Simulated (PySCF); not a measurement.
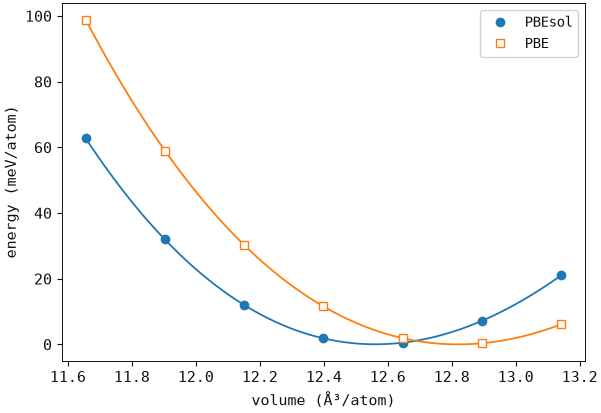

Caption: Energy against volume, with one curve for each functional, for SiRu (space group Pm-3m).

The fitted equilibrium volumes, smallest first, are PBEsol 12.561, PBE 12.820 Å³/atom. The fitted bulk moduli, smallest first, are PBE 252.3, PBEsol 270.5 GPa.

Calculation (PySCF 2.14.0): periodic DFT in Gaussian orbitals, no spin polarisation; energies at scaled volumes of the given cell, shape and fractions fixed, counted from the fit's minimum, third-order Birch-Murnaghan fit. All runs: no spin polarisation.

```
       setting                   value
        k mesh                   4×4×4
   occupations             Fermi–Dirac
smearing width                 0.05 eV
    potentials  DZVP MOLOPT SR/GTH PBE
density cutoff                   83 Ha
```

Note: coarse k mesh.

Two timed runs behind this (inputs of 2 atoms) needed 1.9 min of wall time each, on 4 threads of AMD EPYC 7B13 (Zen 3). The hosts were shared with other jobs.
